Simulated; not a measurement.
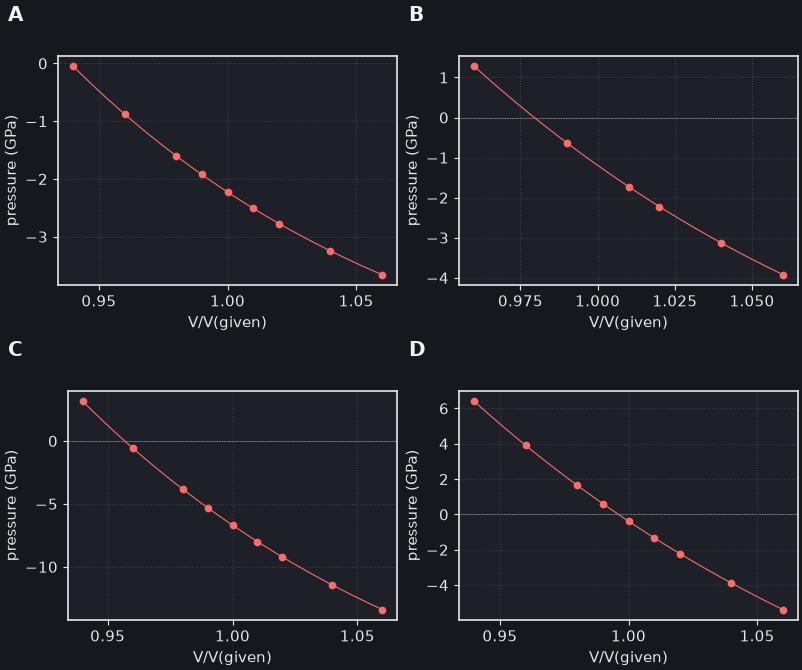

Each panel shows the pressure against V/V(given) for one of these solids: AgI, P4/nmm (No. 129), 31.5 Å³/atom; Cu, Fm-3m (No. 225), 11.8 Å³/atom; Ga, Cmce (No. 64), 19.5 Å³/atom; ZrS₂, P-3m1 (No. 164), 22.3 Å³/atom.

Method: periodic Kohn-Sham DFT of a crystal at fixed atoms, scaled to the stated factor times the given cell; pressure positive in compression, energy less spherical unpolarised free atoms. Level: PBEsol.

> Which panel belongs to which solid?

A is AgI (pressure from −3.655 GPa to −0.050 GPa); B is Ga (pressure from −3.920 GPa to 1.280 GPa); C is Cu (pressure from −13.4 GPa to 3.2 GPa); D is ZrS₂ (pressure from −5.4 GPa to 6.4 GPa).

For AgI, limits of the calculation: PAW files made with PBE; field gradient without spin-orbit coupling on heavy atoms; no spin-orbit coupling on heavy atoms; the volumes run don't bracket the minimum of the energy, so any equilibrium value is extrapolated; the atomic fractions, and in a volume scan the shape, are frozen while scaling, which makes layered, chain and framework solids too stiff.

For Ga, limits of the calculation: PAW files made with PBE; no gap: field gradients move with the k mesh; the atomic fractions, and in a volume scan the shape, are frozen while scaling, which makes layered, chain and framework solids too stiff.

For ZrS₂, limits of the calculation: PAW files made with PBE; the atomic fractions, and in a volume scan the shape, are frozen while scaling, which makes layered, chain and framework solids too stiff.

Time and hardware: 33 timed runs behind this took 2.6 to 45 s of wall time each (median 7.5 s), on one thread of various Arm Neoverse and Intel Xeon processors. Launch command of the longest: `dft run input.yaml --threads 1 --pin off --max-ram 6144MiB --backend cpu --events-out ev --progress --plain --runs-dir out`. The hosts were shared, and the program was a development build.
